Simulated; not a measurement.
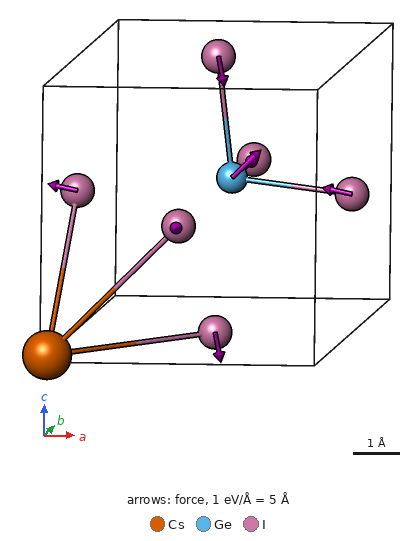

Starting geometry of crystalline CsGeI3 (built on the measured structure type) with the computed forces as purple arrows. Style: ball-and-stick. Shown: the cell of the calculation, slightly off an axis.

Computed with DFT, r2SCAN, plane waves, PAW.

The input:
```yaml
crystal:
  lattice:
    - [4.2622802432, 2.4608286458, 3.7182933087]
    - [-4.2622802432, 2.4608286458, 3.7182933087]
    - [0.0, -4.9216572915, 3.7182933087]
  atoms:
    - { symbol: Cs, position: [0.0209222184, 0.0209222184, 0.0209222184] }
    - { symbol: Ge, position: [0.544521481, 0.544521481, 0.544521481] }
    - { symbol: I, position: [0.5012620459, 0.9940622088, 0.5012620459] }
    - { symbol: I, position: [0.5012620459, 0.5012620459, 0.9940622088] }
    - { symbol: I, position: [0.9940622088, 0.5012620459, 0.5012620459] }
kpoints:
  mp_grid: { grid: [4, 4, 4] }
hamiltonian:
  xc: r2scan
scf:
  occupations: { method: fermi_dirac, width: 0.02 }
relax:
  f_tol: 0.005
  cell: {}
```

Launched with:
```bash
dft run input.yaml --threads 1 --pin off --max-ram 29491MiB --backend cpu --events-out ev --progress --plain --runs-dir out
```

**What follows when this structure is relaxed?**

It isn't relaxed: the largest force vector, on Ge2, is 0.19 eV/Å. The final displacements have little in common with the starting forces (cosine between the two patterns 0.09). The energy falls by 14.5 meV per cell of the calculation in 6 accepted moves (7 points after the start). Largest force component: 0.19 eV/Å at the start, 0.00063 eV/Å at the end. Pressure: −0.54 GPa at the start and 0.00 GPa at the end. The SCF was repeated once at an unchanged geometry on a basis and grid sized afresh for the cell, which shifted the energy by 0.7 meV per cell of the calculation at most. The atom that moves furthest relative to the cell is Cs1 (0.11 Å along [−1 −1 −1]). By element the largest moves are Cs 0.11 Å, I 0.03 Å, Ge 0.02 Å. The drawn cell changes as follows: a = b = c 6.168 → 6.100 Å (−1.1 %), α 87.4° → 87.8°, β 87.4° → 87.8°, γ 87.4° → 87.8°; the volume changes by −3.2 %. Near-neighbour distances that change, for instance: Cs1–I3 4.647 → 4.453 Å, Cs1–I3 (another image) 4.276 → 4.342 Å, Cs1–I3 (another image) 4.270 → 4.230 Å, Ge2–I3 2.776 → 2.743 Å. Among the angles between lasting bonds that change: Cs1–I4–Cs1 173.3° → 177.0°. The space group stays R3m (No. 160).

Timing: the r2SCAN relaxation behind this (5 atoms in its input) needed 2.4 min (wall time) on one thread of AMD EPYC 7R13 (Zen 3). The host was shared with other jobs. The program was a development build.
